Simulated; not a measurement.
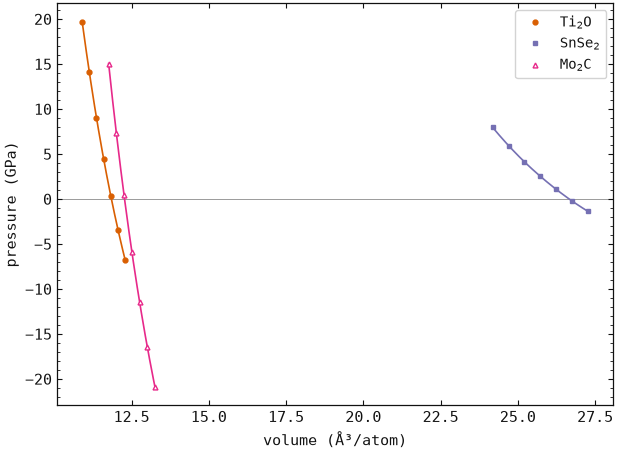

The plot gives the computed pressure against volume, with one curve for each compound, for Mo₂C, SnSe₂ and Ti₂O (all in space group P-3m1 (No. 164)).

Method: all-electron LAPW DFT, no spin polarisation; energies at scaled volumes of the given cell, shape and fractions fixed, counted from the fit's minimum, third-order Birch-Murnaghan fit. Level: PBEsol.

occupations Fermi–Dirac; smearing width 0.05 eV; potentials all electron LAPW, scalar relativistic.

Settings that differ: Ti2O: k mesh 10×10×6; SnSe2: k mesh 8×8×5; Mo2C: k mesh 10×10×6.

Order the curves by fitted equilibrium volume, smallest first.

Ti₂O 11.845, Mo₂C 12.271, SnSe₂ 26.656 Å³/atom.

Order the curves by fitted bulk modulus, smallest first.

SnSe₂ 64.8, Ti₂O 198.7, Mo₂C 320.0 GPa.

Note: the atomic fractions, and in a volume scan the shape, are frozen while scaling, which makes layered, chain and framework solids too stiff.

Timing: 3 timed runs behind this (PBEsol equation of state; inputs of 3 atoms) took 1.8 to 2.7 min of wall time each, on 2 threads of various AMD EPYC and Arm Neoverse processors. The hosts were shared with other jobs. The program was a development build.
